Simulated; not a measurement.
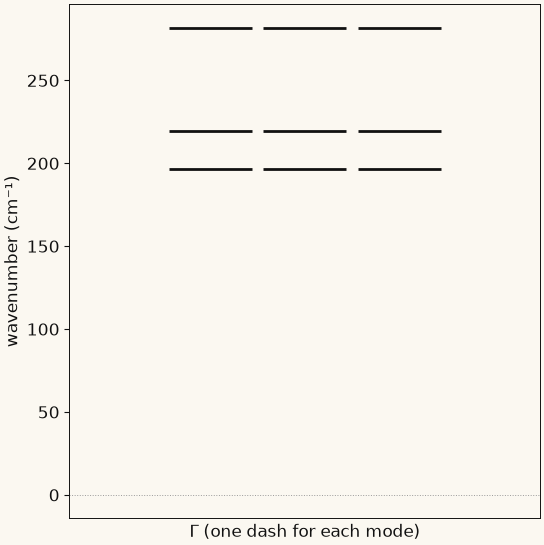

The plot gives the computed zone-centre optical phonon frequencies (the three acoustic modes are left out) for TiCo₃, space group Pm-3m (No. 221).

Starting cell:
```yaml
crystal:
  lattice:
    - [3.55210, 0.00000, 0.00000]
    - [0.00000, 3.55210, 0.00000]
    - [0.00000, 0.00000, 3.55210]
  atoms:
    - { symbol: Ti, position: [0.00000, 0.00000, 0.00000] }
    - { symbol: Co, position: [0.00000, 0.50000, 0.50000] }
    - { symbol: Co, position: [0.50000, 0.00000, 0.50000] }
    - { symbol: Co, position: [0.50000, 0.50000, 0.00000] }
```

How it was computed, with an electronic-structure code: harmonic phonon frequencies at the zone centre with atoms at rest in the given cell, without the long-range term of polar modes, the three translations left out, imaginary frequencies are negative; plane waves with PAW datasets, Γ-centred k mesh. Level: PBEsol, collinear spin. The state reached is ferromagnetic.

| setting | value |
| --- | --- |
| wave cutoff | 420 eV |
| k mesh | 12×12×12 |
| occupations | Gaussian |
| smearing width | 0.2 eV |
| volume relative to the relaxed cell | 1.02 |
| phonon method | linear response |

This calculation gives: highest mode 281.9 cm⁻¹ and lowest optical mode 196.8 cm⁻¹.

Now the cell is compressed by 3.9 % in volume, to 10.77 Å³/atom. Predict the effect.

The highest mode rises from 281.9 to 304.4 cm⁻¹ (+8.0 %) and the lowest optical mode rises from 196.8 to 212.5 cm⁻¹ (+8.0 %). The shift of the highest mode amounts to a Grüneisen parameter of 1.92.

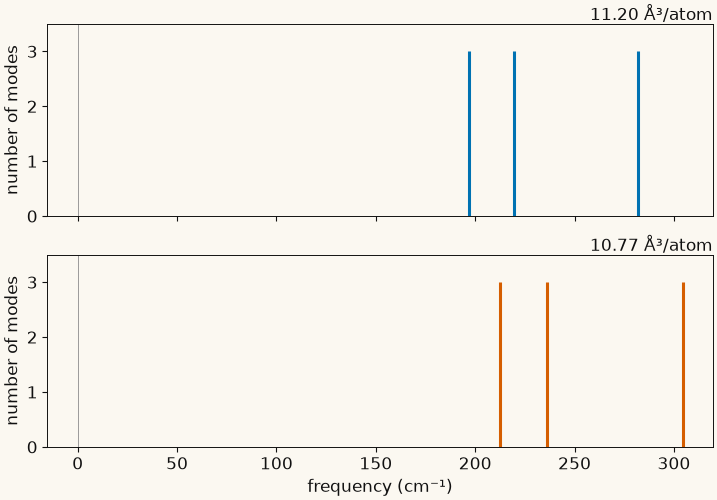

The two results together.

For both, limits of the calculation: metal sensitive to the k mesh.

Of two timed runs behind this (PBEsol phonon), the shorter took 2.7 min of wall time and the longer 3.2 min, on 2 threads of virtual AMD Turin (Zen 5). Launch command: `dft run input.yaml --threads 2 --pin off --max-ram 6144MiB --backend cpu --events-out ev --progress --plain --runs-dir out`. The hosts were shared, so the times are rough. The program was a development build.
